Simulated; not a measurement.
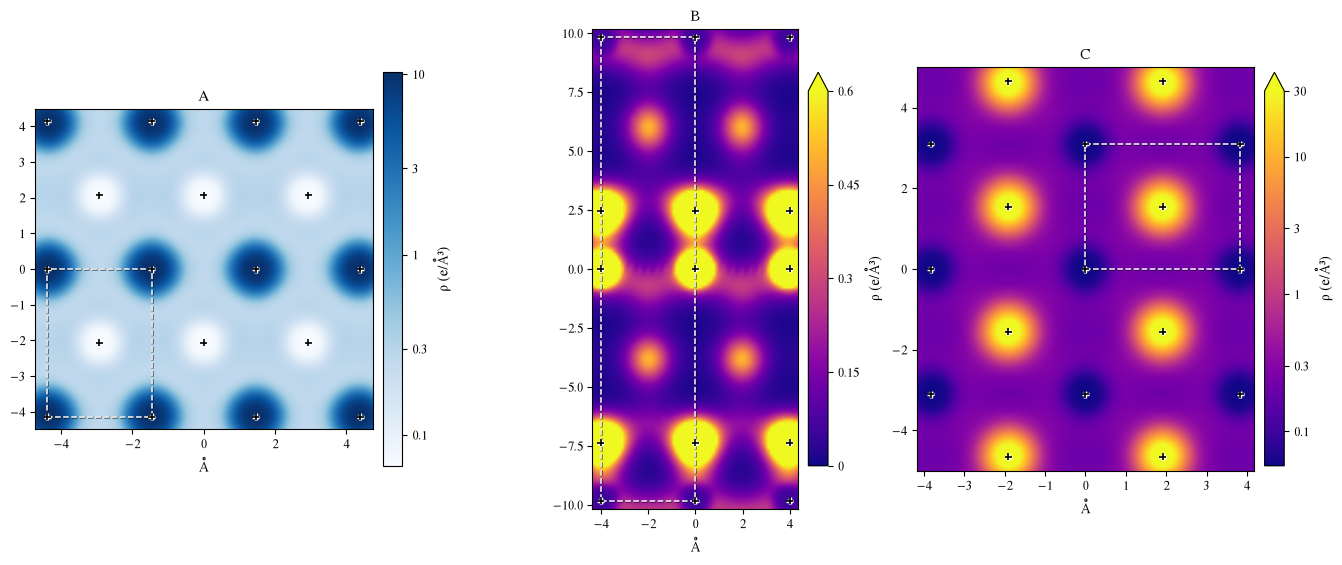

The valence pseudo-density of 3 systems, each on a plane through atoms (crosses mark nuclei in the plane).

These are results of DFT r2SCAN, scalar-relativistic, plane waves, PAW, not measurements.

System 1: TiAl, the (101) plane of the conventional cell. Space group Pm-3m; a structure from a database of computed crystals, not necessarily the ambient phase; changed on purpose from its base cell (strain -0.080 along x and y, -0.080 along z, atoms carried along); computed pressure about 47 GPa in this cell; computed without spin polarisation.

```cif
data_structure
_symmetry_space_group_name_H-M 'P 1'
_symmetry_Int_Tables_number 1
_cell_length_a 2.9247
_cell_length_b 2.9247
_cell_length_c 2.9247
_cell_angle_alpha 90.000
_cell_angle_beta 90.000
_cell_angle_gamma 90.000
_cell_volume 25.02
loop_
_atom_site_label
_atom_site_type_symbol
_atom_site_fract_x
_atom_site_fract_y
_atom_site_fract_z
_atom_site_occupancy
Ti1 Ti 0.00000 0.00000 0.00000 1
Al1 Al 0.50000 0.50000 0.50000 1
```

System 2: AlNi, the (010) plane of the conventional cell. Space group Cmmm; a structure from a database of computed crystals, not necessarily the ambient phase; changed on purpose from its base cell (strain -0.0100 x Voigt [1, 0, 0, 0, 0, 0], atoms carried along); computed pressure about 3 GPa in this cell; computed without spin polarisation.

System 3: AlGaAs2, the (100) plane of the conventional cell. Space group R3m; a cell that goes back to a database of computed crystals (as listed there, or changed since), not necessarily the ambient phase.

### Match each panel to its system.

Panel A is system 1, TiAl: the plane holds Ti and Al. Ti–Al (2.53 Å): the density is about 0.26 e/Å³ at the midpoint. Panel B is system 3, AlGaAs2: the plane holds Al, Ga and As. Al–As (2.46 Å): ρ is about 0.49 e/Å³ halfway. Panel C is system 2, AlNi: the plane holds Al and Ni. Al–Ni (2.47 Å): ρ at the midpoint is about 0.31 e/Å³.

Wall times: r2SCAN single point (2 runs, 2 atoms), 17 to 79 s each on one thread of Intel Xeon at 2.5 GHz (Skylake/Cascade Lake); r2SCAN cell relaxation (4 atoms), 2.3 min on one thread of Intel Xeon 6975P-C (Granite Rapids). Launch command: `dft run input.yaml --threads 1 --pin off --max-ram 2560MiB --backend cpu --events-out ev --progress --plain --runs-dir out`. Each time covers all that its run computed. The hosts were shared, so the times are rough. The program was a development build.
